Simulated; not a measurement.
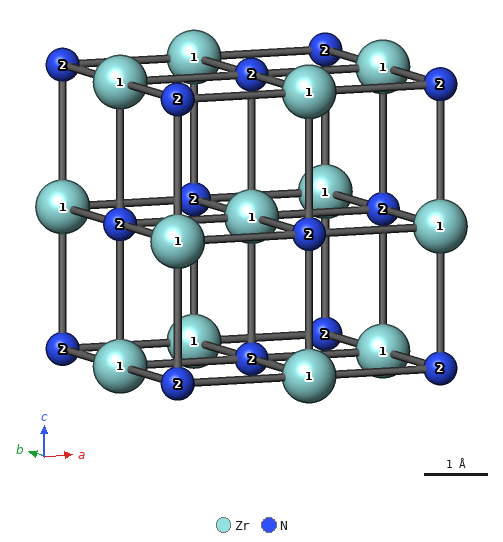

Figure 1. The input geometry (ball-and-stick view of the cell 4 times as large as that of the calculation, set on its symmetry axes, seen slightly off an axis; atoms are numbered from 1 in the order of the input). Near neighbours in the crystal (not all of them lie inside the picture): Zr has 6 N at 2.30 Å; N has 6 Zr at 2.30 Å.

## ZrN: single-point calculation

- system: ZrN (Fm-3m, 2 atoms in the cell)
- method: DFT, scan0x, plane waves, PAW

The structure derives from an entry of the Crystallography Open Database.

Input
```yaml
crystal:
  lattice:
    - [0.0, 2.2973735941, 2.2973735941]
    - [2.2973735941, 0.0, 2.2973735941]
    - [2.2973735941, 2.2973735941, 0.0]
  atoms:
    - { symbol: Zr, position: [0.5, 0.5, 0.5] }
    - { symbol: "N", position: [0.0, 0.0, 0.0] }
basis:
  ecutwfc: 420
kpoints:
  mp_grid: { grid: [16, 16, 16] }
hamiltonian:
  xc: scan0x
scf:
  occupations: { method: gaussian, width: 0.1 }
  max_iter: 100
output:
  forces: true
  eigenvalues: true
  stress: true
```

Hardware: 1 thread of Intel Xeon @ 2.50GHz (Skylake/Cascade Lake), 192 GiB of memory available, shared host.

Launched with:
```bash
dft run input.yaml --threads 1 --pin off --max-ram 2560MiB --backend cpu --events-out ev --progress --plain --runs-dir out
```

Output
```
Error: YAML parse error: error: line 14 column 7: hamiltonian.xc: unknown variant `scan0x`, expected one of `lda`, `lda-pw`, `pw92`, `pbe`, `pbesol`, `rpbe`, `revpbe`, `blyp`, `pbe0`, `revpbe0`, `b3lyp`, `b3lyp5`, `hse06`, `wpbeh`, `hiss`, `lc_wpbe`, `cam_b3lyp`, `hf`, `r2scan`, `r2scanh`, `r2scan0`, `r2scan50`
  --> <input>:14:7
   |
12 |   mp_grid: { grid: [16, 16, 16] }
13 | hamiltonian:
14 |   xc: scan0x
   |       ^ hamiltonian.xc: unknown variant `scan0x`, expected one of `lda`, `lda-pw`, `pw92`, `pbe`, `pbesol`, `rpbe`, `revpbe`, `blyp`, `pbe0`, `revpbe0`, `b3lyp`, `b3lyp5`, `hse06`, `wpbeh`, `hiss`, `lc_wpbe`, `cam_b3lyp`, `hf`, `r2scan`, `r2scanh`, `r2scan0`, `r2scan50`
15 | scf:
16 |   occupations: { method: gaussian, width: 0.1 }
   |
```

What the run reported

```json
{"quantity": "outcome", "value": "refused by the program"}
{"quantity": "space group (tolerance 0.01 Å)", "value": "Fm-3m (225)"}
```

What went wrong

This input holds a deliberate fault: an unknown functional (`hamiltonian.xc`). The program refused the input: “YAML parse error: error: line 14 column 7: hamiltonian.xc: unknown variant `scan0x`, expected one of `lda`, `lda-pw`, `pw92`, `pbe`, `pbesol`, `rpbe`, `revpbe`, `blyp`, `pbe0`, `revpbe0`, `b3lyp`, `b3lyp5`, `hse06`, `wpbeh`, `hiss`, `lc_wpbe`, `cam_b3lyp`, `hf`, `r2scan`, `r2scanh`, `r2scan0`, `r2scan50` …”

Timing: the run behind this (2 atoms in its input) lasted 0.03 s of wall time on one thread of Intel Xeon Platinum 8259CL (Skylake/Cascade Lake). The machine was shared, so the time is rough. The program was a development build.
